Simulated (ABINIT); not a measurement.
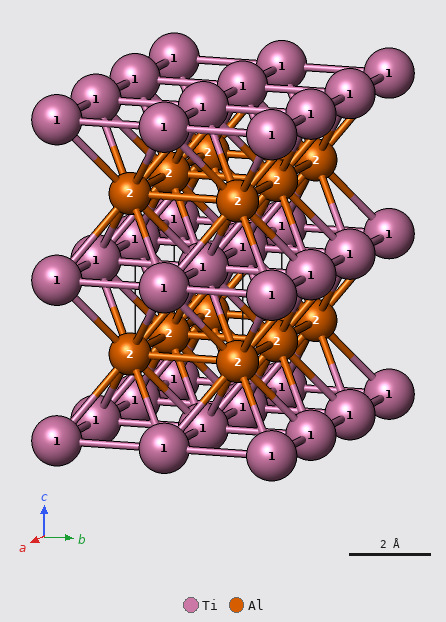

*The input geometry (ball-and-stick view of the cell of the calculation, repeated 3 × 2 × 2, seen slightly off an axis; atoms are numbered from 1 in the order of the input).*

Near neighbours in the crystal (not all of them lie inside the picture): Ti has 8 Al at 2.85 Å and 4 Ti at 2.84 Å; Al has 4 Al at 2.84 Å and 8 Ti at 2.85 Å.

## Run report: TiAl, geometry relaxation (part 1 of 3)

System: TiAl (P4/mmm, 2 atoms in the cell).
Method: Kohn-Sham DFT of a periodic cell, r2SCAN, JTH PAW PBE v2.0, no spin polarisation (ABINIT 10.8.3).

The structure derives from an entry of the Crystallography Open Database.

### What the program printed
```
.Version 10.8.3 of ABINIT
 Symmetries : space group P4/m m m (#123); Bravais tP (primitive tetrag.)
================================================================================
 Values of the parameters that define the memory need of the present run
     intxc =       0    ionmov =       2      iscf =      17    lmnmax =      18
     lnmax =       6     mgfft =      32  mpssoang =       3    mqgrid =    3001
     natom =       2  nloc_mem =       2    nspden =       1   nspinor =       1
    nsppol =       1      nsym =      16    n1xccc =       1    ntypat =       2
    occopt =       3   xclevel =       2
       mpw =        1026          nfft =       18432          nkpt =          60
 PAW method is used; the additional fine FFT grid is defined by:
   mgfftf=        48    nfftf =     49152
================================================================================
================================================================================

--------------------------------------------------------------------------------
------------- Echo of variables that govern the present computation ------------
--------------------------------------------------------------------------------
 -outvars: echo values of preprocessed input variables --------
            acell      1.0000000000E+00  1.0000000000E+00  1.0000000000E+00 Bohr
              amu      4.78800000E+01  2.69815390E+01
          chkprim           0
      chksymtnons           0
          dilatmx      1.08000000E+00
             ecut      1.80000000E+01 Hartree
           ecutsm      5.00000000E-01 Hartree
           enunit           2
           ionmov           2
                       outvar_i_n : Printing only first  50 k-points.
              ixc     -497498
                       outvar_i_n : Printing only first  50 k-points.
         kptrlatt        9    0    0      0    9    0      0    0    7
          kptrlen      4.82554794E+01
            natom           2
            nband          12
            ngfft          24      24      32
          ngfftdg          32      32      48
             nkpt          60
            nstep         100
             nsym          16
            ntime          60
           ntypat           2
                       prtocc : prtvol=0, do not print more k-points.
           occopt           3
          optcell           2
        pawecutdg      3.60000000E+01 Hartree
         pawxcdev           0
           prtden           0
        prtebands           0
           prteig           0
          prtkden           1
            prtwf           0
            rprim      5.3617199334E+00  0.0000000000E+00  0.0000000000E+00
                       0.0000000000E+00  5.3617199334E+00  0.0000000000E+00
                       0.0000000000E+00  0.0000000000E+00  7.6705873125E+00
          spgroup         123
           tolmxf      2.00000000E-04
           tolsym      1.00000000E-06
           tolvrs      1.00000000E-07
           tsmear      1.83747000E-03 Hartree
            typat      1  2
          usekden           1
           useylm           1
                       outvars : Printing only first  50 k-points.
           xangst      0.0000000000E+00  0.0000000000E+00  0.0000000000E+00
                       1.4186499990E+00  1.4186499990E+00  2.0295499986E+00
            xcart      0.0000000000E+00  0.0000000000E+00  0.0000000000E+00
                       2.6808599667E+00  2.6808599667E+00  3.8352936563E+00
             xred      0.0000000000E+00  0.0000000000E+00  0.0000000000E+00
                       5.0000000000E-01  5.0000000000E-01  5.0000000000E-01
            znucl       22.00000   13.00000

================================================================================

 chkinp: Checking input parameters for consistency.

================================================================================
== DATASET  1 ==================================================================

--- !DatasetInfo
iteration_state: {dtset: 1, }
dimensions: {natom: 2, nkpt: 60, mband: 12, nsppol: 1, nspinor: 1, nspden: 1, mpw: 1026, }
cutoff_energies: {ecut:  18.0, pawecutdg:  36.0, }
electrons: {nelect:   1.50000000E+01, charge:   0.00000000E+00, occopt:   3.00000000E+00, tsmear:   1.83747000E-03, }
meta: {optdriver: 0, ionmov: 2, optcell: 2, iscf: 17, paral_kgb: 0, }
...

 Real(R)+Recip(G) space primitive vectors, cartesian coordinates (Bohr,Bohr^-1):
 R(1)=  5.3617199  0.0000000  0.0000000  G(1)=  0.1865073  0.0000000  0.0000000
 R(2)=  0.0000000  5.3617199  0.0000000  G(2)=  0.0000000  0.1865073  0.0000000
 R(3)=  0.0000000  0.0000000  7.6705873  G(3)=  0.0000000  0.0000000  0.1303681
 Unit cell volume ucvol=  2.2051436E+02 bohr^3
 Angles (23,13,12)=  9.00000000E+01  9.00000000E+01  9.00000000E+01 degrees

 Coarse grid specifications (used for wave-functions):

 getcut: wavevector=  0.0000  0.0000  0.0000  ngfft=  24  24  32
         ecut(hartree)=     20.995   => boxcut(ratio)=   2.02254

 Fine grid specifications (used for densities):

 getcut: wavevector=  0.0000  0.0000  0.0000  ngfft=  32  32  48
         ecut(hartree)=     41.990   => boxcut(ratio)=   2.04600

--- Pseudopotential description ------------------------------------------------
- pspini: atom type   1  psp file is ./Ti.GGA_PBE-JTH.xml
 Pseudopotential format is: paw10
 basis_size (lnmax)=  6 (lmn_size= 18), orbitals=   0   0   1   1   2   2
 Spheres core radius: rc_sph= 2.30802695
 Shapefunction is BESSEL type: shapef(r,l)=aa(1,l)*jl(q(1,l)*r)+aa(2,l)*jl(q(2,l)*r)
 Radius for shape functions =  2.01037111
 Compensation charge density is not taken into account in XC energy/potential

- pspini: atom type   2  psp file is ./Al.GGA_PBE-JTH.xml
 Pseudopotential format is: paw10
 basis_size (lnmax)=  4 (lmn_size=  8), orbitals=   0   0   1   1
 Spheres core radius: rc_sph= 1.90363307
 Shapefunction is SIN type: shapef(r)=[sin(pi*r/rshp)/(pi*r/rshp)]**2
 Radius for shape functions =  1.60786206
 Compensation charge density is not taken into account in XC energy/potential

   3.27651119E+02                                ecore*ucvol(ha*bohr**3)
--------------------------------------------------------------------------------

================================================================================

=== [ionmov= 2] Broyden-Fletcher-Goldfarb-Shanno method (forces)
================================================================================

--- Iteration: ( 1/60) Internal Cycle: (1/1)
--------------------------------------------------------------------------------

---SELF-CONSISTENT-FIELD CONVERGENCE--------------------------------------------

--- !BeginCycle
iteration_state: {dtset: 1, itime: 1, icycle: 1, }
solver: {iscf: 17, nstep: 100, nline: 4, wfoptalg: 10, }
tolerances: {tolvrs: 1.00E-07, }
...

     iter   Etot(hartree)      deltaE(h)  residm     nres2
 ETOT  1  -54.584957754267    -5.458E+01 8.701E+00 7.677E+00
 ETOT  2  -55.614803148934    -1.030E+00 1.423E-01 7.386E-01
 ETOT  3  -55.620335600287    -5.532E-03 5.813E-02 1.309E-01
 ETOT  4  -55.620603469557    -2.679E-04 1.069E-02 5.094E-02
 ETOT  5  -55.620481827395     1.216E-04 6.650E-03 3.069E-03
 ETOT  6  -55.620482411919    -5.845E-07 1.279E-03 6.545E-05
 ETOT  7  -55.620482692259    -2.803E-07 1.514E-03 1.191E-05
 ETOT  8  -55.620482675916     1.634E-08 3.307E-03 1.523E-06
 ETOT  9  -55.620482675245     6.711E-10 4.400E-04 1.509E-08

 At SCF step    9       nres2   =  1.51E-08 < tolvrs=  1.00E-07 =>converged.

Result for kinetic energy density :

--------------------------------------------------------------------------------
 Total kinetic energy density [Ha/Bohr^3]
)     Maximum=    1.2113E+00  at reduced coord.    0.0000    0.0000    0.0000
)     Minimum=    4.9900E-03  at reduced coord.    0.5000    0.5000    0.0000
   Integrated=    8.6093E+00
--------------------------------------------------------------------------------

 Cartesian components of stress tensor (hartree/bohr^3)
  sigma(1 1)=  7.25140639E-05  sigma(3 2)=  0.00000000E+00
  sigma(2 2)=  7.25140639E-05  sigma(3 1)=  0.00000000E+00
  sigma(3 3)=  3.19084714E-05  sigma(2 1)=  0.00000000E+00

--- !ResultsGS
iteration_state: {dtset: 1, itime: 1, icycle: 1, }
comment   : Summary of ground state results
lattice_vectors:
- [  5.3617199,   0.0000000,   0.0000000, ]
- [  0.0000000,   5.3617199,   0.0000000, ]
- [  0.0000000,   0.0000000,   7.6705873, ]
lattice_lengths: [   5.36172,    5.36172,    7.67059, ]
lattice_angles: [ 90.000,  90.000,  90.000, ] # degrees, (23, 13, 12)
lattice_volume:   2.2051436E+02
convergence: {deltae:  6.711E-10, res2:  1.509E-08, residm:  4.400E-04, diffor: null, }
etotal    :  -5.56204827E+01
entropy   :   0.00000000E+00
fermie    :   3.05947915E-01
cartesian_stress_tensor: # hartree/bohr^3
- [  7.25140639E-05,   0.00000000E+00,   0.00000000E+00, ]
- [  0.00000000E+00,   7.25140639E-05,   0.00000000E+00, ]
- [  0.00000000E+00,   0.00000000E+00,   3.19084714E-05, ]
pressure_GPa:  -1.7352E+00
xred      :
- [  0.0000E+00,   0.0000E+00,   0.0000E+00, Ti]
- [  5.0000E-01,   5.0000E-01,   5.0000E-01, Al]
cartesian_forces: # hartree/bohr
- [ -0.00000000E+00,  -0.00000000E+00,  -0.00000000E+00, ]
- [ -0.00000000E+00,  -0.00000000E+00,  -0.00000000E+00, ]
force_length_stats: {min:   0.00000000E+00, max:   0.00000000E+00, mean:   0.00000000E+00, }
...

 Integrated electronic density in atomic spheres:
 ------------------------------------------------
 Atom  Sphere_radius  Integrated_density
    1        2.30803         10.15375723
    2        1.90363          0.76503141

---OUTPUT-----------------------------------------------------------------------

 Cartesian coordinates (xcart) [bohr]
  0.00000000000000E+00  0.00000000000000E+00  0.00000000000000E+00
  2.68085996670000E+00  2.68085996670000E+00  3.83529365625000E+00
 Reduced coordinates (xred)
  0.00000000000000E+00  0.00000000000000E+00  0.00000000000000E+00
  5.00000000000000E-01  5.00000000000000E-01  5.00000000000000E-01
 Cartesian forces (fcart) [Ha/bohr]; max,rms= 0.00000E+00 0.00000E+00 (free atoms)
 -0.00000000000000E+00 -0.00000000000000E+00 -0.00000000000000E+00
 -0.00000000000000E+00 -0.00000000000000E+00 -0.00000000000000E+00
 Gradient of E wrt nuclear positions in reduced coordinates (gred)
  0.00000000000000E+00  0.00000000000000E+00  0.00000000000000E+00
  0.00000000000000E+00  0.00000000000000E+00  0.00000000000000E+00
 Scale of Primitive Cell (acell) [bohr]
  1.00000000000000E+00  1.00000000000000E+00  1.00000000000000E+00
 Real space primitive translations (rprimd) [bohr]
  5.36171993340000E+00  0.00000000000000E+00  0.00000000000000E+00
  0.00000000000000E+00  5.36171993340000E+00  0.00000000000000E+00
  0.00000000000000E+00  0.00000000000000E+00  7.67058731250000E+00
 Unitary Cell Volume (ucvol) [Bohr^3]=  2.20514355824780E+02
 Angles (23,13,12)= [degrees]
  9.00000000000000E+01  9.00000000000000E+01  9.00000000000000E+01
 Lengths [Bohr]
  5.36171993340000E+00  5.36171993340000E+00  7.67058731250000E+00
 Stress tensor in cartesian coordinates (strten) [Ha/bohr^3]
  7.25140639065425E-05  0.00000000000000E+00  0.00000000000000E+00
  0.00000000000000E+00  7.25140639065451E-05  0.00000000000000E+00
  0.00000000000000E+00  0.00000000000000E+00  3.19084713658775E-05
 Total energy (etotal) [Ha]= -5.56204826752451E+01

--- Iteration: ( 2/60) Internal Cycle: (1/1)
--------------------------------------------------------------------------------

---SELF-CONSISTENT-FIELD CONVERGENCE--------------------------------------------

--- !BeginCycle
iteration_state: {dtset: 1, itime: 2, icycle: 1, }
solver: {iscf: 17, nstep: 100, nline: 4, wfoptalg: 10, }
tolerances: {tolvrs: 1.00E-07, }
...

     iter   Etot(hartree)      deltaE(h)  residm     nres2
 ETOT  1  -55.621472014259    -5.562E+01 1.679E+00 2.320E-01
 ETOT  2  -55.621123992581     3.480E-04 1.064E-03 1.935E-01
 ETOT  3  -55.620506612156     6.174E-04 3.971E-04 3.619E-03
 ETOT  4  -55.620520916159    -1.430E-05 3.786E-04 1.315E-04
 ETOT  5  -55.620520975864    -5.971E-08 1.629E-05 8.892E-06
 ETOT  6  -55.620520974254     1.611E-09 2.128E-05 6.437E-07
 ETOT  7  -55.620520974090     1.638E-10 1.772E-05 2.113E-08

 At SCF step    7       nres2   =  2.11E-08 < tolvrs=  1.00E-07 =>converged.

Result for kinetic energy density :

--------------------------------------------------------------------------------
 Total kinetic energy density [Ha/Bohr^3]
)     Maximum=    1.2113E+00  at reduced coord.    0.0000    0.0000    0.0000
)     Minimum=    5.0410E-03  at reduced coord.    0.5000    0.5000    0.0000
   Integrated=    8.6165E+00
--------------------------------------------------------------------------------

 Cartesian components of stress tensor (hartree/bohr^3)
  sigma(1 1)=  4.95546401E-05  sigma(3 2)=  0.00000000E+00
  sigma(2 2)=  4.95546401E-05  sigma(3 1)=  0.00000000E+00
  sigma(3 3)=  1.53151873E-05  sigma(2 1)=  0.00000000E+00
```

Command: `abinit run.abi > log 2>&1`.
